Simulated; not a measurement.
Take the following structure.

```yaml
crystal:
  lattice:
    - [5.71546, 0.00000, 0.00000]
    - [0.00000, 5.71546, 0.00000]
    - [0.00000, 0.00000, 5.71546]
  atoms:
    - { symbol: Ca, position: [0.50000, 0.00000, 0.00000] }
    - { symbol: Ca, position: [0.00000, 0.50000, 0.00000] }
    - { symbol: Ca, position: [0.00000, 0.00000, 0.50000] }
    - { symbol: As, position: [0.00000, 0.00000, 0.00000] }
    - { symbol: Cl, position: [0.50000, 0.00000, 0.50000] }
    - { symbol: Cl, position: [0.50000, 0.50000, 0.00000] }
    - { symbol: Cl, position: [0.00000, 0.50000, 0.50000] }
```

**Before looking at a picture, describe the arrangement of atoms.**

Chemical formula Ca3AsCl3. Space group: Pm-3m (No. 221). Lattice: primitive cubic. Content of the cell: 3 Ca, 1 As, 3 Cl (Z = 1). Around each Ca lie four Cl and two As in an octahedral arrangement (2.86 Å to Cl, 2.86 Å to As). Each As atom has six Ca in an octahedral arrangement at 2.86 Å around it. About every Cl there are four Ca in a square planar arrangement at 2.86 Å. The bonds build a three-dimensional framework.

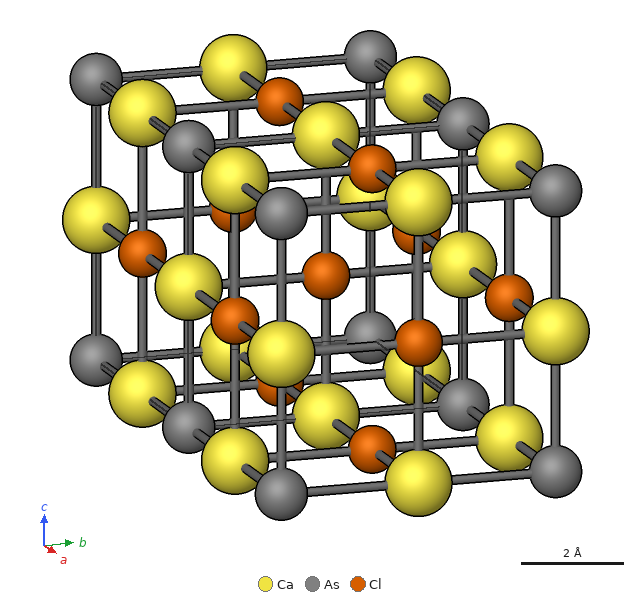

The figure gives a ball-and-stick picture of the atoms, viewed slightly off an axis. A 2×1×1 array of cells is drawn; the conventional unit cell has the solid edges.

The model was built from a structure listed in the Materials Project. Earlier steps of the study may have refined or changed the cell and positions. It was the input of a calculation with the program.

Time and hardware: the r2SCAN+rVV10 single point behind this (7 atoms in its input) needed 7.3 s (wall time) on 4 threads of Intel Xeon Platinum 8488C (Sapphire Rapids), with a peak memory of 1.2 GiB. Launch command: `dft run input.yaml --threads 4 --pin off --max-ram 4608MiB --backend cpu --events-out ev --progress --plain --runs-dir out`. The host was shared with other jobs. The program was a development build.
